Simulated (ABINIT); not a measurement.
**Run report: CdF2, geometry relaxation (part 3 of 3)**

Continued. System: CdF2 (Fm-3m, 3 atoms in the cell). Method: Kohn-Sham DFT of a periodic cell, LDA, PseudoDojo NC SR LDA v0.4.1 standard, no spin polarisation (ABINIT 10.8.3); cutoff 1442.2 eV, 7×7×7 k-mesh, fermi-dirac of 0.05 eV. The structure derives from an entry of the Crystallography Open Database.

Geometry of the input (Å; fractional positions):
```
0.0000  2.6940  2.6940
2.6940  0.0000  2.6940
2.6940  2.6940  0.0000
Cd 0.0000  0.0000  0.0000
F  0.7500  0.7500  0.7500
F  0.2500  0.2500  0.2500
```

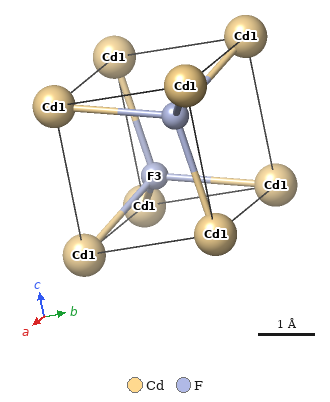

*The geometry at step 2 of the log (ball-and-stick view of the cell of the calculation, seen slightly off an axis; atoms are numbered from 1 in the order of the input).*

What the program printed, continued:
```
 Cartesian coordinates (xcart) [bohr]
  7.51625288100545E-31 -2.24510089270627E-31  3.82190225248287E-32
  7.50784653218857E+00  7.50784653218857E+00  7.50784653218857E+00
  2.50261551072952E+00  2.50261551072952E+00  2.50261551072952E+00
 Reduced coordinates (xred)
 -9.36936128247820E-32  1.01329428706401E-31  4.88385225586025E-32
  7.50000000000000E-01  7.50000000000000E-01  7.50000000000000E-01
  2.50000000000000E-01  2.50000000000000E-01  2.50000000000000E-01
 Cartesian forces (fcart) [Ha/bohr]; max,rms= 5.25358E-31 2.52155E-31 (free atoms)
 -1.57607291619290E-31  1.75119212910322E-32  8.75596064551610E-32
  5.25357638730966E-31 -2.45166898074451E-31  3.50238425820644E-32
 -3.67750347111676E-31  2.27654976783419E-31 -1.22583449037225E-31
 Gradient of E wrt nuclear positions in reduced coordinates (gred)
 -5.25907270147341E-31  3.50604846764894E-31  7.01209693529788E-31
  1.05181454029468E-30 -2.80483877411915E-30 -1.40241938705958E-30
 -5.25907270147341E-31  2.45423392735426E-30  7.01209693529788E-31
 Scale of Primitive Cell (acell) [bohr]
  7.07846559335792E+00  7.07846559335792E+00  7.07846559335792E+00
 Real space primitive translations (rprimd) [bohr]
  0.00000000000000E+00  5.00523102145905E+00  5.00523102145905E+00
  5.00523102145905E+00  0.00000000000000E+00  5.00523102145905E+00
  5.00523102145905E+00  5.00523102145905E+00  0.00000000000000E+00
 Unitary Cell Volume (ucvol) [Bohr^3]=  2.50785474412701E+02
 Angles (23,13,12)= [degrees]
  6.00000000000000E+01  6.00000000000000E+01  6.00000000000000E+01
 Lengths [Bohr]
  7.07846559335792E+00  7.07846559335792E+00  7.07846559335792E+00
 Stress tensor in cartesian coordinates (strten) [Ha/bohr^3]
  6.66160880798128E-07  0.00000000000000E+00  0.00000000000000E+00
  0.00000000000000E+00  6.66160880805067E-07  0.00000000000000E+00
  0.00000000000000E+00  0.00000000000000E+00  6.66160880808536E-07
 Total energy (etotal) [Ha]= -2.24509006833814E+02

 Difference of energy with previous step (new-old):
           Absolute (Ha)=-4.81419E-06
           Relative     =-2.14432E-08

--- Iteration: ( 5/50) Internal Cycle: (1/1)
--------------------------------------------------------------------------------

---SELF-CONSISTENT-FIELD CONVERGENCE--------------------------------------------

--- !BeginCycle
iteration_state: {dtset: 1, itime: 5, icycle: 1, }
solver: {iscf: 7, nstep: 80, nline: 4, wfoptalg: 0, }
tolerances: {tolvrs: 1.00E-12, }
...

     iter   Etot(hartree)      deltaE(h)  residm     vres2
 ETOT  1  -224.50900568241    -2.245E+02 1.998E-06 1.898E-02
 ETOT  2  -224.50900631965    -6.372E-07 1.560E-06 3.187E-03
 ETOT  3  -224.50900678826    -4.686E-07 4.512E-07 5.607E-04
 ETOT  4  -224.50900683502    -4.676E-08 9.297E-07 1.052E-04
 ETOT  5  -224.50900684288    -7.862E-09 3.352E-07 6.305E-06
 ETOT  6  -224.50900684343    -5.488E-10 6.869E-07 1.853E-08
 ETOT  7  -224.50900684344    -9.237E-12 2.507E-07 2.793E-10
 ETOT  8  -224.50900684341     2.868E-11 5.210E-07 3.790E-12
 ETOT  9  -224.50900684342    -1.529E-11 1.886E-07 4.364E-15

 At SCF step    9       vres2   =  4.36E-15 < tolvrs=  1.00E-12 =>converged.

 Cartesian components of stress tensor (hartree/bohr^3)
  sigma(1 1)=  2.69518930E-09  sigma(3 2)=  0.00000000E+00
  sigma(2 2)=  2.69518930E-09  sigma(3 1)=  0.00000000E+00
  sigma(3 3)=  2.69518931E-09  sigma(2 1)=  0.00000000E+00

--- !ResultsGS
iteration_state: {dtset: 1, itime: 5, icycle: 1, }
comment   : Summary of ground state results
lattice_vectors:
- [  0.0000000,   5.0049745,   5.0049745, ]
- [  5.0049745,   0.0000000,   5.0049745, ]
- [  5.0049745,   5.0049745,   0.0000000, ]
lattice_lengths: [   7.07810,    7.07810,    7.07810, ]
lattice_angles: [ 60.000,  60.000,  60.000, ] # degrees, (23, 13, 12)
lattice_volume:   2.5074691E+02
convergence: {deltae: -1.529E-11, res2:  4.364E-15, residm:  1.886E-07, diffor: null, }
etotal    :  -2.24509007E+02
entropy   :   0.00000000E+00
fermie    :   1.85489219E-01
cartesian_stress_tensor: # hartree/bohr^3
- [  2.69518930E-09,   0.00000000E+00,   0.00000000E+00, ]
- [  0.00000000E+00,   2.69518930E-09,   0.00000000E+00, ]
- [  0.00000000E+00,   0.00000000E+00,   2.69518931E-09, ]
pressure_GPa:  -7.9295E-05
xred      :
- [ -6.9808E-32,   9.3557E-32,   2.8059E-32, Cd]
- [  7.5000E-01,   7.5000E-01,   7.5000E-01,  F]
- [  2.5000E-01,   2.5000E-01,   2.5000E-01,  F]
cartesian_forces: # hartree/bohr
- [  4.15929451E-31,  -5.56032003E-31,   8.36237106E-31, ]
- [ -2.01397418E-31,   6.12948664E-32,   2.18910237E-31, ]
- [ -2.14532032E-31,   4.94737136E-31,  -1.05514734E-30, ]
force_length_stats: {min:   3.03709849E-31, max:   1.18495770E-30, mean:   8.58539349E-31, }
...

 Integrated electronic density in atomic spheres:
 ------------------------------------------------
 Atom  Sphere_radius  Integrated_density
    1        2.00000         17.13650523
    2        2.00000          7.04137597
    3        2.00000          7.04137597

---OUTPUT-----------------------------------------------------------------------

 Cartesian coordinates (xcart) [bohr]
  6.08688493804321E-31 -2.08953026453263E-31  1.18863830979351E-31
  7.50746168891806E+00  7.50746168891806E+00  7.50746168891806E+00
  2.50248722963935E+00  2.50248722963935E+00  2.50248722963935E+00
 Reduced coordinates (xred)
 -6.98083172015765E-32  9.35574555730999E-32  2.80592477201358E-32
  7.50000000000000E-01  7.50000000000000E-01  7.50000000000000E-01
  2.50000000000000E-01  2.50000000000000E-01  2.50000000000000E-01
 Cartesian forces (fcart) [Ha/bohr]; max,rms= 1.05515E-30 5.45469E-31 (free atoms)
  4.15929450710237E-31 -5.56032002528422E-31  8.36237106164793E-31
 -2.01397418238641E-31  6.12948664204559E-32  2.18910237215914E-31
 -2.14532032471596E-31  4.94737136107966E-31 -1.05514734338071E-30
 Gradient of E wrt nuclear positions in reduced coordinates (gred)
 -1.40241938705958E-30 -6.26706163592248E-30  7.01209693529788E-31
 -1.40241938705958E-30 -8.76512116912240E-32  7.01209693529788E-31
  2.80483877411915E-30  6.35471284761371E-30 -1.40241938705958E-30
 Scale of Primitive Cell (acell) [bohr]
  7.07810275964289E+00  7.07810275964289E+00  7.07810275964289E+00
 Real space primitive translations (rprimd) [bohr]
  0.00000000000000E+00  5.00497445927871E+00  5.00497445927871E+00
  5.00497445927871E+00  0.00000000000000E+00  5.00497445927871E+00
  5.00497445927871E+00  5.00497445927871E+00  0.00000000000000E+00
 Unitary Cell Volume (ucvol) [Bohr^3]=  2.50746911495348E+02
 Angles (23,13,12)= [degrees]
  6.00000000000000E+01  6.00000000000000E+01  6.00000000000000E+01
 Lengths [Bohr]
  7.07810275964289E+00  7.07810275964289E+00  7.07810275964289E+00
 Stress tensor in cartesian coordinates (strten) [Ha/bohr^3]
  2.69518930437473E-09  0.00000000000000E+00  0.00000000000000E+00
  0.00000000000000E+00  2.69518930437473E-09  0.00000000000000E+00
  0.00000000000000E+00  0.00000000000000E+00  2.69518930784418E-09
 Total energy (etotal) [Ha]= -2.24509006843423E+02

 Difference of energy with previous step (new-old):
           Absolute (Ha)=-9.60969E-09
           Relative     =-4.28031E-11

 At Broyd/MD step   5, gradients are converged :
  max grad (force/stress) = 2.6952E-07 < tolmxf= 2.0000E-05 ha/bohr (free atoms)

================================================================================

 ----iterations are completed or convergence reached----

 Mean square residual over all n,k,spin=   49.584E-11; max=  18.861E-08
 reduced coordinates (array xred) for    3 atoms
      -0.000000000000      0.000000000000      0.000000000000
       0.750000000000      0.750000000000      0.750000000000
       0.250000000000      0.250000000000      0.250000000000
 rms dE/dt=  4.9399E-30; max dE/dt=  1.2622E-29; dE/dt below (all hartree)
    1       0.000000000000      0.000000000000      0.000000000000
    2       0.000000000000      0.000000000000      0.000000000000
    3       0.000000000000      0.000000000000     -0.000000000000

 cartesian coordinates (angstrom) at end:
    1      0.00000000000000    -0.00000000000000     0.00000000000000
    2      3.97277763480761     3.97277763480761     3.97277763480761
    3      1.32425921160254     1.32425921160254     1.32425921160254

 cartesian forces (hartree/bohr) at end:
    1      0.00000000000000    -0.00000000000000     0.00000000000000
    2     -0.00000000000000     0.00000000000000     0.00000000000000
    3     -0.00000000000000     0.00000000000000    -0.00000000000000
 frms,max,avg= 5.4546879E-31 1.0551473E-30   0.000E+00  0.000E+00  0.000E+00 h/b

 cartesian forces (eV/Angstrom) at end:
    1      0.00000000000000    -0.00000000000000     0.00000000000000
    2     -0.00000000000000     0.00000000000000     0.00000000000000
    3     -0.00000000000000     0.00000000000000    -0.00000000000000
 frms,max,avg= 2.8049133E-29 5.4257858E-29   0.000E+00  0.000E+00  0.000E+00 e/A
 length scales=  7.078102759643  7.078102759643  7.078102759643 bohr
              =  3.745570674292  3.745570674292  3.745570674292 angstroms
 Fermi (or HOMO) energy (hartree) =   0.18549   Average Vxc (hartree)=  -0.42967
 Eigenvalues (hartree) for nkpt=  20  k points:
 kpt#   1, nband= 21, wtk=  0.00292, kpt=  0.0000  0.0000  0.0000 (reduced coord)
  -3.48158   -2.05528   -2.05528   -2.05528   -0.63961   -0.59065   -0.09169   -0.09169
  -0.09169   -0.03571   -0.03571    0.07902    0.07902    0.07902    0.10680    0.10680
   0.10680    0.23190    0.58314    0.58314    0.58314
      occupation numbers for kpt#   1
   2.00000    2.00000    2.00000    2.00000    2.00000    2.00000    2.00000    2.00000
   2.00000    2.00000    2.00000    2.00000    2.00000    2.00000    2.00000    2.00000
   2.00000    0.00000    0.00000    0.00000    0.00000
 prteigrs : prtvol=0 or 1, do not print more k-points.

--- !EnergyTerms
iteration_state     : {dtset: 1, itime: 5, icycle: 1, }
comment             : Components of total free energy in Hartree
kinetic             :  9.39783238366057E+01
hartree             :  6.41361485011794E+01
xc                  : -3.49196606412112E+01
Ewald energy        : -1.41815872485420E+02
psp_core            :  4.51018300339640E+00
local_psp           : -2.08711918269739E+02
non_local_psp       : -1.68621078823427E+00
internal            : -2.24509006843423E+02
'-kT*entropy'       : -3.21488179066246E-16
total_energy        : -2.24509006843423E+02
total_energy_eV     : -6.10920130091798E+03
band_energy         : -2.15292993478311E+01
...

 Cartesian components of stress tensor (hartree/bohr^3)
  sigma(1 1)=  2.69518930E-09  sigma(3 2)=  0.00000000E+00
  sigma(2 2)=  2.69518930E-09  sigma(3 1)=  0.00000000E+00
  sigma(3 3)=  2.69518931E-09  sigma(2 1)=  0.00000000E+00

-Cartesian components of stress tensor (GPa)         [Pressure= -7.9295E-05 GPa]
- sigma(1 1)=  7.92952070E-05  sigma(3 2)=  0.00000000E+00
- sigma(2 2)=  7.92952070E-05  sigma(3 1)=  0.00000000E+00
- sigma(3 3)=  7.92952071E-05  sigma(2 1)=  0.00000000E+00

== END DATASET(S) ==============================================================
================================================================================

 -outvars: echo values of variables after computation  --------
            acell      7.0781027596E+00  7.0781027596E+00  7.0781027596E+00 Bohr
           etotal     -2.2450900684E+02
            fcart      4.1592945071E-31 -5.5603200253E-31  8.3623710616E-31
                      -2.0139741824E-31  6.1294866420E-32  2.1891023722E-31
                      -2.1453203247E-31  4.9473713611E-31 -1.0551473434E-30
            rprim      0.0000000000E+00  7.0710678119E-01  7.0710678119E-01
                       7.0710678119E-01  0.0000000000E+00  7.0710678119E-01
                       7.0710678119E-01  7.0710678119E-01  0.0000000000E+00
           strten      2.6951893044E-09  2.6951893044E-09  2.6951893078E-09
                       0.0000000000E+00  0.0000000000E+00  0.0000000000E+00
           xangst      3.2210407924E-31 -1.1057317967E-31  6.2900030512E-32
                       3.9727776348E+00  3.9727776348E+00  3.9727776348E+00
                       1.3242592116E+00  1.3242592116E+00  1.3242592116E+00
             xred     -6.9808317202E-32  9.3557455573E-32  2.8059247720E-32
                       7.5000000000E-01  7.5000000000E-01  7.5000000000E-01
                       2.5000000000E-01  2.5000000000E-01  2.5000000000E-01
 Calculation completed.
```

Trajectory as extended XYZ (Å, eV, eV/Å), 5 frames, from step=0 to step=4:
```
3
Lattice="0.0000 2.6940 2.6940 2.6940 0.0000 2.6940 2.6940 2.6940 0.0000" Properties=species:S:1:pos:R:3:forces:R:3 step=0 energy=-6109.16463
Cd    0.0000    0.0000    0.0000    0.0000   0.0000   0.0000
F     4.0410    4.0410    4.0410    0.0000   0.0000   0.0000
F     1.3470    1.3470    1.3470    0.0000   0.0000   0.0000
3
Lattice="0.0000 2.6782 2.6782 2.6782 0.0000 2.6782 2.6782 2.6782 0.0000" Properties=species:S:1:pos:R:3:forces:R:3 step=1 energy=-6109.18529
Cd    0.0000    0.0000    0.0000    0.0000   0.0000   0.0000
F     4.0174    4.0174    4.0174    0.0000   0.0000   0.0000
F     1.3391    1.3391    1.3391    0.0000   0.0000   0.0000
3
Lattice="0.0000 2.6459 2.6459 2.6459 0.0000 2.6459 2.6459 2.6459 0.0000" Properties=species:S:1:pos:R:3:forces:R:3 step=2 energy=-6109.20117
Cd    0.0000    0.0000    0.0000    0.0000   0.0000   0.0000
F     3.9689    3.9689    3.9689    0.0000   0.0000   0.0000
F     1.3230    1.3230    1.3230    0.0000   0.0000   0.0000
3
Lattice="0.0000 2.6487 2.6487 2.6487 0.0000 2.6487 2.6487 2.6487 0.0000" Properties=species:S:1:pos:R:3:forces:R:3 step=3 energy=-6109.20130
Cd    0.0000    0.0000    0.0000    0.0000   0.0000   0.0000
F     3.9730    3.9730    3.9730    0.0000   0.0000   0.0000
F     1.3243    1.3243    1.3243    0.0000   0.0000   0.0000
3
Lattice="0.0000 2.6485 2.6485 2.6485 0.0000 2.6485 2.6485 2.6485 0.0000" Properties=species:S:1:pos:R:3:forces:R:3 step=4 energy=-6109.20130
Cd    0.0000    0.0000    0.0000    0.0000   0.0000   0.0000
F     3.9728    3.9728    3.9728    0.0000   0.0000   0.0000
F     1.3243    1.3243    1.3243    0.0000   0.0000   0.0000
```

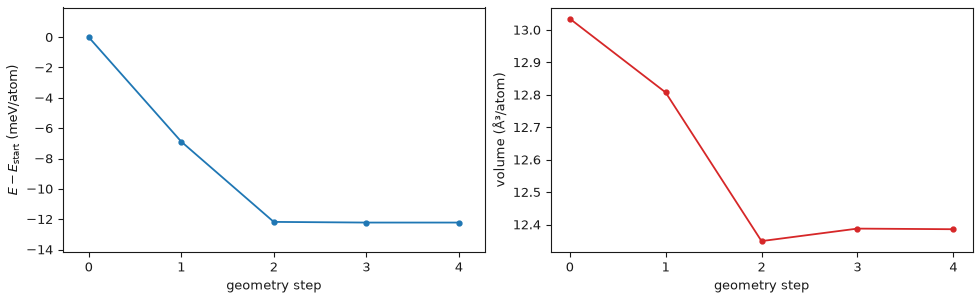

*Progress of the relaxation, step by step (steps are counted from 0).*

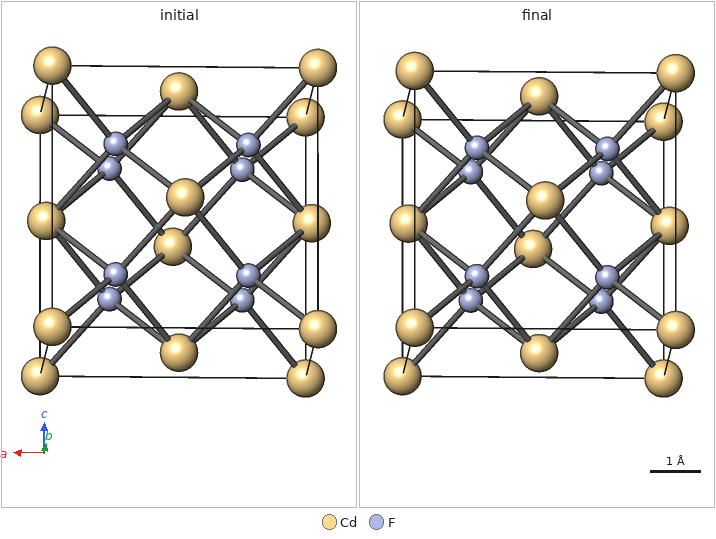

*Before (left) and after (right) the relaxation, at one scale (ball-and-stick view of the cell 4 times as large as that of the calculation, set on its symmetry axes, seen at an oblique angle).*

After 4 geometry steps the energy has fallen by 12.2 meV per atom. All forces vanish by symmetry, so only the cell relaxes. The atoms keep their places relative to the cell (all moves are under 0.005 Å). The drawn cell changes as follows: a = b = c 5.388 → 5.297 Å (−1.7 %); the volume changes by −5.0 %. Distances before and after: Cd1–F2 2.333 → 2.294 Å. The space group stays Fm-3m (No. 225). (Atoms are counted from 1 in the order of the input.)

Run time: a run of the LDA cell relaxation behind this (3 atoms in its input) needed 1.7 min of wall time on 4 MPI ranks of AMD EPYC 7R43 (Zen 3). Launch command: `mpirun --bind-to none -np 4 abinit run.abi > log 2>&1`. The host was shared with other jobs.
